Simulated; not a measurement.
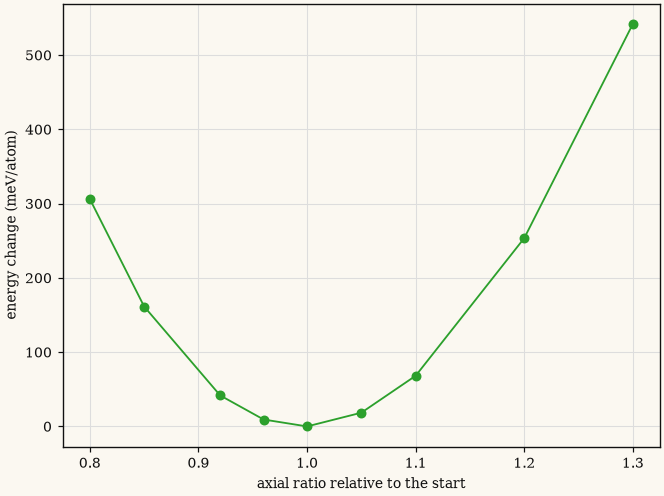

The picture above shows the energy change against relative axial ratio.

Calculation: deformation of a crystal at fixed volume, lengths along the axis scaled against those across it, fractional coordinates fixed, by plane-wave density functional theory with PAW datasets, free energies less that of the undisturbed cell, pressure positive in compression; scalar-relativistic. Level: PBE, no spin polarisation.

For which of these solids was it computed?
A. GaAs, Pmm2 (No. 25), 19.9 Å³/atom, path axial
B. Ru, P6_3/mmc (No. 194), 13.6 Å³/atom, path axial
C. Cu, P6_3/mmc (No. 194), 11.4 Å³/atom, path axial
D. Al₂O₃, R3m (No. 160), 9.0 Å³/atom, path axial

Answer. D, Al₂O₃: energy change from 0 meV/atom to 542 meV/atom. The others give: Cu, energy change from 0 meV/atom to 320 meV/atom; Ru, energy change from 0 meV/atom to 861 meV/atom; GaAs, energy change from 0.00 meV/atom to 88.71 meV/atom.

For Al₂O₃, limits of the calculation: reference crystal is not relaxed; the atomic fractions, and in a volume scan the shape, are frozen while scaling, which makes layered, chain and framework solids too stiff.

For Cu, limits of the calculation: reference crystal is not relaxed; the atomic fractions, and in a volume scan the shape, are frozen while scaling, which makes layered, chain and framework solids too stiff.

For GaAs, limits of the calculation: reference crystal is not relaxed; the atomic fractions, and in a volume scan the shape, are frozen while scaling, which makes layered, chain and framework solids too stiff.

For Ru, limits of the calculation: coarse k mesh; cutoff under the advised one; reference crystal is not relaxed; the atomic fractions, and in a volume scan the shape, are frozen while scaling, which makes layered, chain and framework solids too stiff.

Time and hardware: 33 of the runs behind this (PBE single point; inputs of 2 to 5 atoms) took 1.2 to 61 s of wall time each (median 11 s), on one thread of various AMD EPYC and Intel Xeon processors. Launch command: `dft run input.yaml --threads 1 --pin off --max-ram 2560MiB --backend cpu --events-out ev --progress --plain --runs-dir out`. The hosts were shared, so the times are rough. The program was a development build.
